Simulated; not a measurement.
# Geometry relaxation of Cu (part 3 of 3)

Cu (slab, 12 atoms in the cell); DFT PBE+D3(BJ), scalar-relativistic, plane waves, PAW, no spin polarisation; cutoff 420 eV, 6×6×1 k-mesh, Gaussian smearing of 0.1 eV. The structure derives from a Materials Project entry. The input holds or restrains some coordinates. It belongs to a series of runs on one base structure; here: clean slab, lower half held.

Geometry of the input (Å; fractional positions):
```
5.0410  0.0000  0.0000
-2.5205  4.3656  0.0000
0.0000  0.0000  21.1160
Cu 0.1667  0.3333  0.4025
Cu 0.1667  0.8333  0.4025
Cu 0.6667  0.3333  0.4025
Cu 0.6667  0.8333  0.4025
Cu 0.3333  0.1667  0.5000
Cu 0.3333  0.6667  0.5000
Cu 0.8333  0.1667  0.5000
Cu 0.8333  0.6667  0.5000
Cu 0.1667  0.3333  0.5975
Cu 0.1667  0.8333  0.5975
Cu 0.6667  0.3333  0.5975
Cu 0.6667  0.8333  0.5975
```

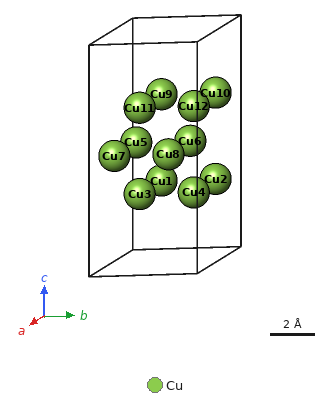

Fig. 1: The geometry at step 3 of the log (spheres-only view of the cell of the calculation, with the vacuum cut short, seen slightly off an axis; atoms are numbered from 1 in the order of the input).

Trajectory as extended XYZ, continued:
```
12
Lattice="5.0410 0.0000 0.0000 -2.5205 4.3656 0.0000 0.0000 0.0000 21.1160" Properties=species:S:1:pos:R:3:forces:R:3 step=2 energy=-79502.93594
Cu    0.0000    1.4552    8.5000    0.0000   0.0000  -0.0495
Cu   -1.2602    3.6380    8.5000    0.0000   0.0000  -0.0495
Cu    2.5205    1.4552    8.5000    0.0000   0.0000  -0.0495
Cu    1.2602    3.6380    8.5000    0.0000   0.0000  -0.0495
Cu    1.2602    0.7276   10.5645    0.0000   0.0000   0.0002
Cu    0.0000    2.9104   10.5645    0.0000   0.0000   0.0002
Cu    3.7807    0.7276   10.5645    0.0000   0.0000   0.0002
Cu    2.5205    2.9104   10.5645    0.0000   0.0000   0.0002
Cu    0.0000    1.4552   12.6290    0.0000   0.0000   0.0493
Cu   -1.2602    3.6380   12.6290    0.0000   0.0000   0.0493
Cu    2.5205    1.4552   12.6290    0.0000   0.0000   0.0493
Cu    1.2602    3.6380   12.6290    0.0000   0.0000   0.0493
12
Lattice="5.0410 0.0000 0.0000 -2.5205 4.3656 0.0000 0.0000 0.0000 21.1160" Properties=species:S:1:pos:R:3:forces:R:3 step=3 energy=-79502.93855
Cu    0.0000    1.4552    8.5000    0.0000   0.0000  -0.0020
Cu   -1.2602    3.6380    8.5000    0.0000   0.0000  -0.0020
Cu    2.5205    1.4552    8.5000    0.0000   0.0000  -0.0020
Cu    1.2602    3.6380    8.5000    0.0000   0.0000  -0.0020
Cu    1.2602    0.7276   10.5773    0.0000   0.0000  -0.0001
Cu    0.0000    2.9104   10.5773    0.0000   0.0000  -0.0001
Cu    3.7807    0.7276   10.5773    0.0000   0.0000  -0.0001
Cu    2.5205    2.9104   10.5773    0.0000   0.0000  -0.0001
Cu    0.0000    1.4552   12.6546    0.0000   0.0000   0.0021
Cu   -1.2602    3.6380   12.6546    0.0000   0.0000   0.0021
Cu    2.5205    1.4552   12.6546    0.0000   0.0000   0.0021
Cu    1.2602    3.6380   12.6546    0.0000   0.0000   0.0021
```

Results in brief:

| quantity | value |
| --- | --- |
| outcome | converged under the restraints of the input |
| electrons treated | 228 |
| free energy | −79502.9386 eV |
| work function, top face | 4.84 eV |
| work function, bottom face | 4.84 eV |
| Fermi energy | 1.797 eV |
| gap on the k-point mesh | none (metallic) |
| final volume | 464.70 Å³ |
| work function (upper face) | 4.84 eV |
| largest force (length of the vector) at the end, held atoms and coordinates included | 0.002 eV/Å |
| hardware | 2 threads of Intel Xeon (Granite Rapids), 192 GiB of memory available, shared host |
| wall time | 37 s (CPU time 73 s) |
| peak memory | 1.1 GiB |

Notes:

The program warns: the exchange-correlation potential is rough where the density is thin.
